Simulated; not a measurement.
Consider CdGa15O24 (cell with a defect).

```
Cd Ga O
1.0
    -4.82909   -1.54163   -5.71515
    -6.22706    4.62490   -0.00623
     1.39797    6.16653   -5.70892
Cd Ga O
1 15 24
Direct
  0.64555 0.66596 0.66144
  0.90591 0.41281 0.41056
  0.15174 0.16302 0.16507
  0.39774 0.91614 0.91872
  0.59913 0.08570 0.08610
  0.84781 0.83529 0.83671
  0.10121 0.58636 0.58615
  0.34875 0.33201 0.33591
  0.46566 0.71385 0.32505
  0.71533 0.46413 0.08240
  0.96779 0.21442 0.83064
  0.20897 0.96851 0.58096
  0.78784 0.03770 0.41871
  0.03530 0.78357 0.17126
  0.27397 0.52902 0.92634
  0.53060 0.27457 0.67225
  0.48377 0.47348 0.76684
  0.74579 0.24615 0.50586
  0.00333 0.98968 0.25631
  0.24748 0.74039 0.00417
  0.74932 0.26202 0.99080
  0.99705 0.00867 0.74664
  0.26302 0.75266 0.49987
  0.49692 0.50636 0.24243
  0.40933 0.93622 0.15275
  0.65632 0.69364 0.91778
  0.93153 0.42183 0.64307
  0.16040 0.18284 0.40041
  0.85883 0.82404 0.59521
  0.09192 0.56464 0.34639
  0.33663 0.31156 0.10344
  0.58908 0.06159 0.85175
  0.06381 0.59589 0.82240
  0.32155 0.35012 0.56436
  0.57532 0.09942 0.31750
  0.82382 0.85439 0.06763
  0.17707 0.15233 0.93425
  0.41042 0.93656 0.68249
  0.69371 0.65555 0.39919
  0.93026 0.39693 0.18019
```

Spin-polarised.

These are results of an electronic-structure code, DFT PBE, scalar-relativistic, plane waves, PAW, not measurements.

> What can the converged valence pseudo-density and electron localisation function tell about the bonding?

Cd–O (2.15 Å): ρ at the midpoint is about 0.55 e/Å³; the ELF peaks at about 0.85 in the valence shell of O, 0.6 Å from its nucleus, and drops to about 0.10 between the two atoms; no localised pair shows between them.
Ga–O (1.95 Å): the density is about 0.64 e/Å³ at the midpoint; the ELF peaks at about 0.85 in the valence shell of O, 0.6 Å from its nucleus, and is about 0.30 at the midpoint.
Ga–O (1.96 Å): ρ is about 0.63 e/Å³ halfway; the ELF peaks at about 0.85 in the valence shell of O, 0.6 Å from its nucleus, and is about 0.30 at the midpoint.
Ga–O (2.03 Å): the density is about 0.56 e/Å³ at the midpoint; the ELF peaks at about 0.85 in the valence shell of O, 0.6 Å from its nucleus, and is about 0.30 at the midpoint.

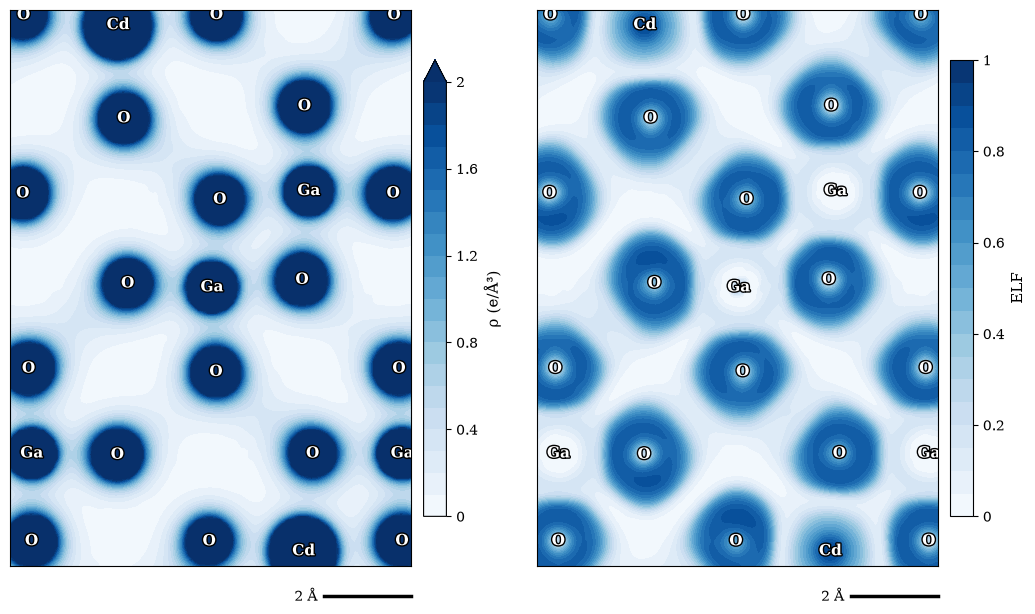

Computed valence pseudo-density and electron localisation function on the (11̄0) plane of the calculation cell, in this order. 

Core electrons are frozen (PAW), and the valence fields are smoothed inside the atomic spheres.

Time and hardware: the PBE relaxation behind this (40 atoms in its input) needed 3.4 min of wall time on 8 threads of Arm Neoverse V2, with a peak memory of 3.7 GiB. Launch command: `dft run input.yaml --threads 8 --pin off --max-ram 16384MiB --backend cpu --events-out ev --progress --plain --runs-dir out`. The host was shared, so the time is rough. The program was a development build.
